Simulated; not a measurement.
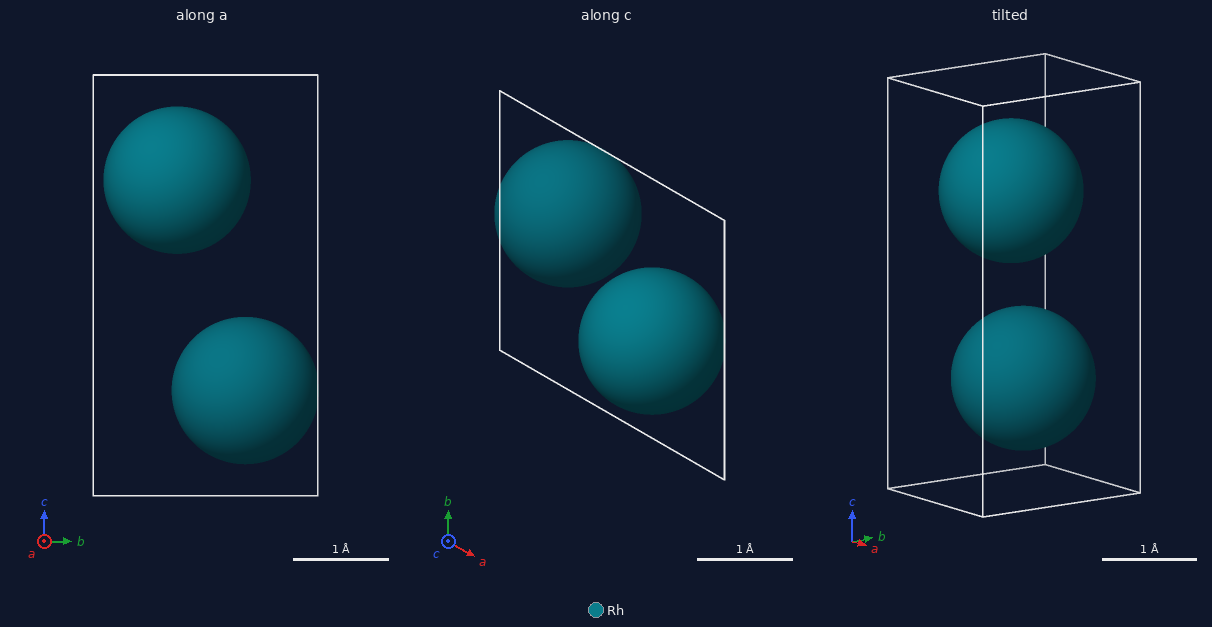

An orthographic spheres-only view of the structure, along the a axis, along the c axis and slightly off an axis. Lines trace the edges of the unit cell.

### Give the number of atoms in the outlined cell.

2 (rhodium), counting shared atoms by their share.

### If the small displacements are ignored, what structure is it?

Strictly the space group is P2_1/m (No. 11, within 0.01 Å). It is a distorted form of a primitive hexagonal structure, space group P6_3/mmc (No. 194) within 0.25 Å: hexagonal close-packed (Mg type).

Origin of the cell: a structure listed in the Materials Project. The cell was then strained or its atoms displaced on purpose. An electronic-structure calculation with the program was run on it.

At this level of theory the run's own cell isn't at rest (stretched, at -13 GPa), so its distances can differ from those at equilibrium, the more so the softer the solid.

Timing: the PBEsol single point behind this (2 atoms in its input) needed 27 s of wall time on one thread of Arm Neoverse V1, with a peak memory of 0.75 GiB. The host was shared, and the program was a development build.
